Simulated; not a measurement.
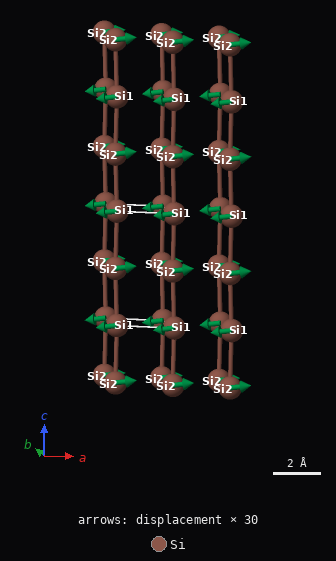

This is a relaxation of crystalline Si (set up in P-1). The starting structure is drawn; green arrows show the displacements (the part carried along by the change of the cell is left out), 30 times their true length.

Style: ball-and-stick. Shown: the cell of the calculation, repeated 2 × 1 × 2 with one cell outlined, slightly off an axis.

Case: all atoms moved at random, sigma 0.05 Å for each component; relaxed back.

The calculation used DFT r2SCAN, scalar-relativistic, plane waves, PAW. Settings: plane-wave cutoff 500 eV; k-point mesh 12 × 12 × 8; occupations gaussian; smearing width 0.15 eV; no spin polarisation; cell and atoms relaxed; force threshold 0.01 eV/Å; at most 80 steps.

Question: What happened in the run?

Answer: The largest moves relative to the cell, 0.032 Å, are those of Si1 and Si2. Si1 goes roughly along −a. The drawn cell changes at constant volume: a = b 2.629 → 2.626 Å (−0.1 %), c 4.988 → 5.000 Å (+0.2 %). Among the contacts that change: Si1–Si2 2.486 → 2.500 Å. Bond angles that change, for instance: Si2–Si1–Si2 177.1° → 180.0°. Within 0.06 Å the space group is Cmcm at the start and P6/mmm at the end; at a tighter tolerance it can be lower. After 3 accepted moves (4 points after the start) the energy has fallen by 2.9 meV per cell of the calculation. The largest force component goes from 0.074 to 0.0003 eV/Å. Pressure: 0.03 GPa at the start and −0.01 GPa at the end. The SCF was repeated once at an unchanged geometry on a basis and grid sized afresh for the cell, which shifted the energy by less than 0.05 meV per cell of the calculation at most.

Run time: the r2SCAN cell relaxation behind this (2 atoms in its input) took 96 s on one thread of Arm Neoverse V2, with a peak memory of 0.55 GiB. The command was `dft run input.yaml --threads 1 --pin off --max-ram 2560MiB --backend cpu --events-out ev --progress --plain --runs-dir out`. The host was shared, so the time is rough. The program was a development build.
